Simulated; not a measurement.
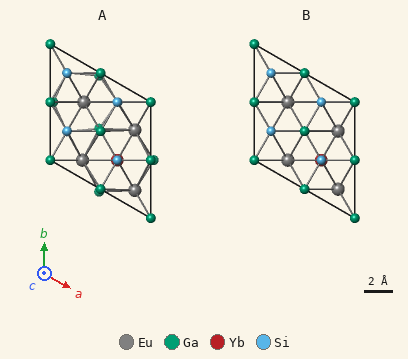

Two geometries of a defect cell of composition YbEu8Ga8Si7, drawn at one scale. One is the start of a relaxation, the other its converged end. Style: ball-and-stick. Shown: the cell of the calculation, reduced to other axes (origin shifted), along the c axis. Lengths and directions refer to the drawn axes.

All numbers below come from DFT PBE, scalar-relativistic, plane waves, PAW. Set-up: plane-wave cutoff 420 eV; k-point mesh 3 × 3 × 3; occupations gaussian; smearing width 0.05 eV; collinear spin; atoms relaxed in a fixed cell; force threshold 0.03 eV/Å; at most 40 steps.

Question: Which one is relaxed?

Answer: Structure A is the relaxed one. After 5 geometry steps the energy has fallen by 0.914 eV per cell of the calculation. The largest force component goes from 2.8 to 0.0011 eV/Å. The largest moves, 0.21 Å, are those of Ga atoms. By element the largest moves are Ga 0.21 Å, Eu 0.10 Å, Si 0.04 Å. Yb stays in place. The cell stays as it was. Near-neighbour distances that change, for instance: Ga–Yb 2.410 → 2.618 Å, Eu–Ga 3.259 → 3.396 Å, Eu–Ga 3.259 → 3.124 Å, Eu–Yb 3.259 → 3.353 Å. The run took 5.6 min on 8 threads of Arm Neoverse V2, on a shared host, peak memory 4.6 GiB.

Limits of the set-up: the periodic images lie only 8.3 Å apart, so the values are limited by the cell's size; 4f states are treated without a Hubbard U.
